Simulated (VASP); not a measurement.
**A series of single points on TiSe**

System: TiSe (P4/nmm, 4 atoms in the cell).
Method: Kohn-Sham DFT of a periodic cell, PBE, VASP PAW PBE potentials, recommended, no spin polarisation (VASP 6.6.1).

The 7 runs differ only in the geometry, by an even scaling of the cell at fixed fractional positions. The structure derives from a Materials Project entry.

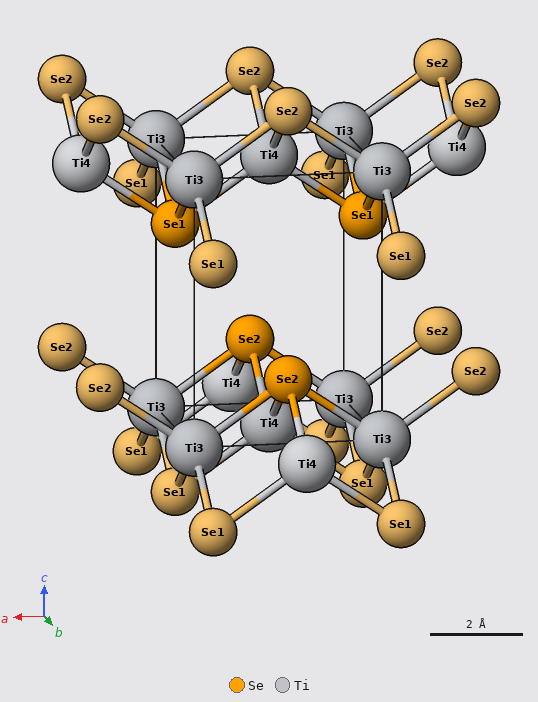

Figure 1. The structure of run 4 (ball-and-stick view of the cell of the calculation, seen at an oblique angle; neighbours outside the cell are drawn fainter; atoms are numbered from 1 in the order of the input).

**INCAR of run 4**
```
SYSTEM = TiSe
ALGO = Normal
EDIFF = 1E-7
ENCUT = 520
GGA = PE
ISIF = 2
ISMEAR = -1
LASPH = .TRUE.
LCHARG = .TRUE.
LELF = .TRUE.
LREAL = .FALSE.
LVHAR = .TRUE.
LWAVE = .FALSE.
NBANDS = 26
NELM = 100
PREC = Accurate
SIGMA = 0.05
```

**KPOINTS of run 4**
```
k-points
0
G
  7 7 5
  0 0 0
```

**POSCAR of run 4**
```
TiSe
1.0
    4.1783570000      0.0000000000      0.0000000000
    0.0000000000      4.1783570000      0.0000000000
    0.0000000000      0.0000000000      5.9844230000
Se Ti
2 2
Direct
    0.0000000000      0.5000000000      0.7605560000
    0.5000000000      0.0000000000      0.2394440000
    0.0000000000      0.0000000000      0.0000000000
    0.5000000000      0.5000000000      0.0000000000
```

Command:
```bash
cat potpaw_PBE.64/Se/POTCAR potpaw_PBE.64/Ti_sv/POTCAR > POTCAR
mpirun -np 1 vasp_std > vasp.out
```

Run 6 has the same physical settings and fractional positions; its lattice vectors (Å) are:
```
   4.233342    0.000000    0.000000
   0.000000    4.233342    0.000000
   0.000000    0.000000    6.063174
```

**Results, with one run withheld**

```tsv
run	volume per atom (Å³)	free energy per atom, from the lowest run given (meV)	pressure (GPa)
1	24.553	22.01	4.75
2	25.075	9.38	2.98
3	25.598	2.23	1.39
4	26.120	0.00	−0.04
5	26.642	2.20	−1.33
6	27.165	?	?
7	27.687	18.12	−3.52
```

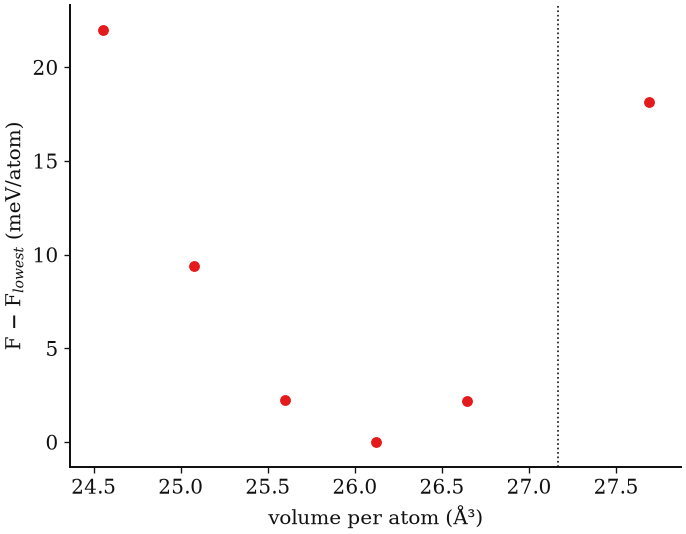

Figure 2. Free energy per atom of the runs given; the dotted line marks run 6.

Estimate the energy of run 6 from the others.

A cubic polynomial in V^(−2/3) (the Birch–Murnaghan form), fitted to the 6 runs given, misses them by under 0.01 meV per atom. With x = V^(−2/3) − 0.11420 Å⁻², it reads F = 0.33274 + 1128.6 x + 9.6653e+05 x² + 1.4891e+06 x³ (meV per atom). At run 6 it gives 8.38 meV per atom, and the run itself gives 8.37. The slope of the fit gives a pressure −dF/dV of −2.46 GPa there, and the run prints −2.48 GPa. The fit has its minimum at 26.112 Å³ per atom, where V d²F/dV² gives 67.9 GPa. Cell shape and fractional positions are held, so this is the stiffness under even scaling; the relaxed bulk modulus wasn't computed and can be far lower in a crystal of layers, chains or molecules like this one.

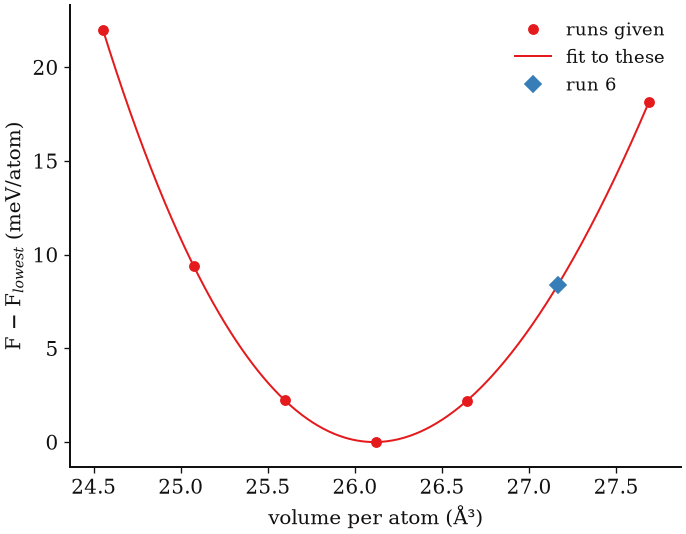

Figure 3. The fit and the withheld run.

**OSZICAR and lines of OUTCAR (run 6)**
```
N       E                     dE             d eps       ncg     rms          rms(c)
DAV:   1     0.393150629367E+03    0.39315E+03   -0.17203E+04  1560   0.138E+03
DAV:   2     0.178505889421E+02   -0.37530E+03   -0.36508E+03  1602   0.403E+02
DAV:   3    -0.250602548233E+02   -0.42911E+02   -0.42253E+02  2548   0.128E+02
DAV:   4    -0.285032888220E+02   -0.34430E+01   -0.34250E+01  2438   0.302E+01
DAV:   5    -0.287035037955E+02   -0.20021E+00   -0.20017E+00  2218   0.540E+00    0.130E+01
DAV:   6    -0.262788961835E+02    0.24246E+01   -0.14809E+01  2148   0.306E+01    0.458E+00
DAV:   7    -0.260406110604E+02    0.23829E+00   -0.16830E+00  2074   0.997E+00    0.292E+00
DAV:   8    -0.259935100349E+02    0.47101E-01   -0.30356E-01  2170   0.374E+00    0.680E-01
DAV:   9    -0.259972507078E+02   -0.37407E-02   -0.26494E-02  1960   0.118E+00    0.388E-01
DAV:  10    -0.259981440520E+02   -0.89334E-03   -0.19230E-03  2262   0.298E-01    0.152E-01
DAV:  11    -0.259984557428E+02   -0.31169E-03   -0.58097E-04  2058   0.155E-01    0.397E-02
DAV:  12    -0.259984964677E+02   -0.40725E-04   -0.99858E-05  2062   0.657E-02    0.201E-02
DAV:  13    -0.259985035917E+02   -0.71240E-05   -0.17900E-05  1992   0.277E-02    0.864E-03
DAV:  14    -0.259985046804E+02   -0.10886E-05   -0.27100E-06  2012   0.130E-02    0.232E-03
DAV:  15    -0.259985051482E+02   -0.46788E-06   -0.80426E-07  1560   0.442E-03    0.118E-03
DAV:  16    -0.259985050777E+02    0.70525E-07   -0.20914E-08  1158   0.112E-03
   1 F= -.25998505E+02 E0= -.25981556E+02  d E =-.338979E-01
[... from OUTCAR:]
  free energy    TOTEN  =       -25.99850508 eV
  energy without entropy =      -25.96460720  energy(sigma->0) =      -25.98155614
 E-fermi :   3.8291     XC(G=0):  -8.7006     alpha+bet : -9.1227
  free  energy   TOTEN  =       -25.9985050777 eV
  energy  without entropy=      -25.9646072041  energy(sigma->0) =      -25.98155614
```

Wall times with 4 atoms in the input: PBE single point, 1.7 min; PBE equation of state (6 runs), 1.9 to 2.4 min each. They ran on one MPI rank of Intel Xeon Platinum 8375C (Ice Lake). This isn't a like-for-like benchmark. The hosts were shared with other jobs.
